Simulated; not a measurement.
## NaF: 5 runs along one coordinate

System: NaF (I4/mmm, 2 atoms in the cell).
Method: DFT LDA, scalar-relativistic, plane waves, PAW, no spin polarisation.

The 5 runs differ only in the geometry, by a strain of the cell at fixed fractional positions. Against run 3, the strain is εxx = η and εyy = η. The structure derives from an entry of the Crystallography Open Database.

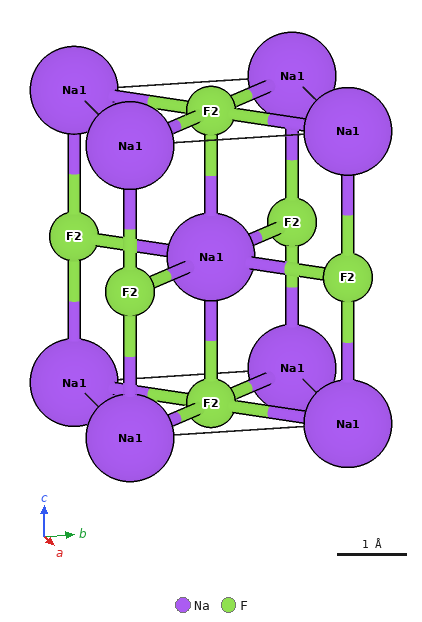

Figure 1. The structure of run 3 (ball-and-stick view of the cell 2 times as large as that of the calculation, set on its symmetry axes, seen slightly off an axis; atoms are numbered from 1 in the order of the input).

### Input of run 3
```yaml
crystal:
  lattice:
    - [0.0, 2.3233, 2.207135]
    - [2.3233, 0.0, 2.207135]
    - [2.3233, 2.3233, 0.0]
  atoms:
    - { symbol: Na, position: [0.0, 0.0, 0.0] }
    - { symbol: F, position: [0.5, 0.5, 0.5] }
basis:
  ecutwfc: 420
kpoints:
  mp_grid: { grid: [8, 8, 8] }
hamiltonian:
  xc: lda
scf:
  occupations: { method: gaussian, width: 0.05 }
output:
  forces: true
  stress: true
  eigenvalues: true
```

Command:
```bash
dft run input.yaml --threads 1 --pin off --max-ram 1228MiB --backend cpu --events-out ev --progress --plain --runs-dir out
```

Run 4 differs from it as follows:
```diff
-    - [0.0, 2.3233, 2.207135]
-    - [2.3233, 0.0, 2.207135]
-    - [2.3233, 2.3233, 0.0]
+    - [0.0, 2.3813825, 2.207135]
+    - [2.3813825, 0.0, 2.207135]
+    - [2.3813825, 2.3813825, 0.0]
```

### Results, with one run withheld

```tsv
run	strain parameter η (%)	free energy per atom, from the lowest run given (meV)	pressure (GPa)	gap on the mesh (eV)
1	−5.0000	6.12	4.18	6.83
2	−2.5000	0.00	0.57	6.50
3	0.0000	7.91	−2.01	6.20
4	2.5000	?	?	?
5	5.0000	51.03	−5.10	5.68
```

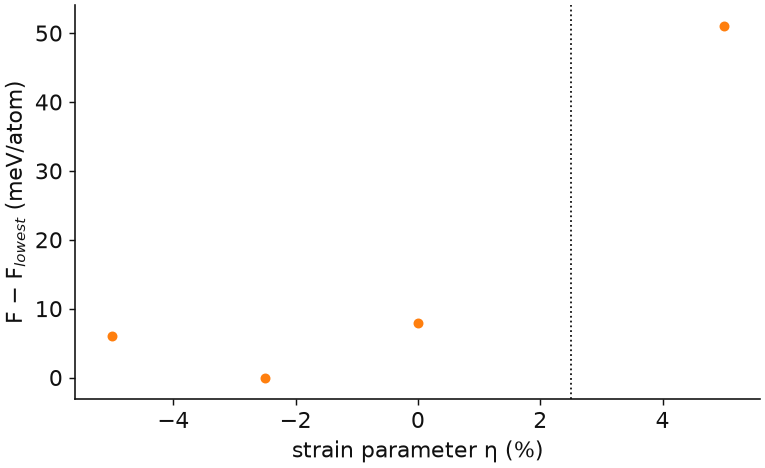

Figure 2. Free energy per atom of the runs given; the dotted line marks run 4.

What should run 4 give?

A quadratic polynomial in the coordinate, fitted to the 4 runs given, misses them by at most 1.08 meV per atom. With x = η + 0.6250, it reads F = 4.5962 + 3.4779 x + 0.85349 x² (meV per atom). At run 4 it gives 23.80 meV per atom, and the run itself gives 25.91. The fit has its minimum at η = −2.6625 %. The gap on the mesh goes, without turning, from 6.83 eV in run 1 to 5.68 eV in run 5; run 4 has 5.93 eV. These are gaps of this functional on this mesh, which can miss the band edges; they aren't the measured gap.

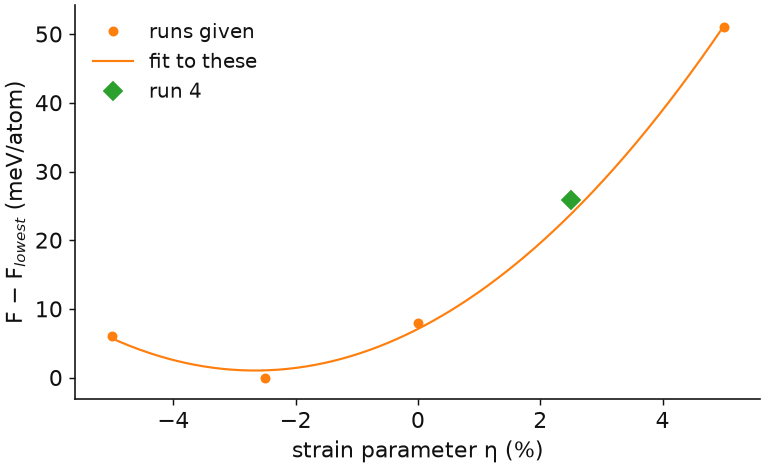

Figure 3. The fit and the withheld run.

### Output, shortened to warnings, some set-up lines, iterations and results (run 4)
```
Basis set: ecut = 420 eV, 515 PW (Γ)
Symmetry: 16 space group operations
k-points: 59 of 512
Initial density: superposition of atomic densities (neutral atoms: chi_scale 0, normalization atom), corrected by the library's trained network
[...]
SCF iter   1: F=—  HF=-2263.059366 eV  |F-HF|=—  |Δ(HF+E_count)|=         —  Δρ=1.88e-2  dr2=6.21e-2  ethr=1.77e-3  ⟨swp⟩=5.0  Hψ=3908  notcnv=0
SCF iter   2: F=—  HF=-2263.040416 eV  |F-HF|=—  |Δ(HF+E_count)|=   1.90e-2  Δρ=1.00e-2  dr2=1.19e-2  ethr=3.88e-4  ⟨swp⟩=2.0  Hψ=1599  notcnv=0
SCF iter   3: F=—  HF=-2263.036633 eV  |F-HF|=—  |Δ(HF+E_count)|=   3.78e-3  Δρ=1.42e-3  dr2=3.72e-4  ethr=7.42e-5  ⟨swp⟩=2.0  Hψ=1116  notcnv=0
SCF iter   4: F=—  HF=-2263.036486 eV  |F-HF|=—  |Δ(HF+E_count)|=   1.47e-4  Δρ=4.48e-4  dr2=1.59e-5  ethr=2.32e-6  ⟨swp⟩=2.1  Hψ=1180  notcnv=0
SCF iter   5: F=—  HF=-2263.036474 eV  |F-HF|=—  |Δ(HF+E_count)|=   1.12e-5  Δρ=4.30e-5  dr2=3.33e-7  ethr=9.94e-8  ⟨swp⟩=2.0  Hψ=888  notcnv=0
SCF iter   6: F=-2263.036474 eV  HF=-2263.036474 eV  |F-HF|=3.29e-9  |Δ(HF+E_count)|=   6.93e-8  Δρ=4.77e-6  dr2=3.59e-9  ethr=6.25e-10  ⟨swp⟩=5.0  Hψ=2969  notcnv=0
SCF 1 converged in 6 iterations: F = -2263.036474 eV  dr2 = 3.59e-9
SCF converged after 6 iterations
Free energy (F): -2263.036474 eV
Harris-Foulkes:  -2263.036474 eV  (|F-HF|=3.29e-9)
Internal energy: -2263.036474 eV  (E = F + TS)
E sigma→0 (E₀):  -2263.036474 eV
Fermi energy:    3.495122 eV
--- Per-component energies (eV) ---
  E_band       = -238.163869
  E_kinetic    = 326.979758
  E_local      = -1698.882516  (includes V_loc(G=0)·N_el)
  E_nonlocal   = 192.461645
  E_hartree    = 600.081915
  E_xc         = -117.014650
  E_vxc        = -151.754501  (∫ρ·V_xc dr)
  E_paw        = -432.062302  (= ΣΔE_a)
  E_vpaw       = -107.132376  (= ΣTr[D̂ρ^β])
  E_aug_tail   = 0.002026  (compensation charges beyond the density's cutoff)
  E_ewald      = -1134.856491
  E_core_change = 0.254142  (= ΣΔE_core)
  E_smearing   = -0.000000  (= −TS)
  E_closure    = -0.000000  (closes the sum)
  Σ components = -2263.036474   (vs F -2263.036474, Δ=0.00e0)
--- Forces (eV/Å), atoms counted from 1 ---
  atom   1  Na    -0.00000000     0.00000000     0.00000000
  atom   2  F      0.00000000     0.00000000     0.00000000
  max |Σ_I F_I| component: 2.48e-29 eV/Å
--- Stress (GPa, compression-positive) ---
       -5.771014       0.000000       0.000000
        0.000000      -5.771014       0.000000
        0.000000       0.000000       0.037096
  P = ⅓ Tr σ = -3.8350 GPa (-38.350 kbar)
```

Timing: 5 timed runs behind this (LDA single point; inputs of 2 atoms) took 0.4 to 0.62 s of wall time each (median 0.57 s), on one thread (processor not recorded). The program was a development build.
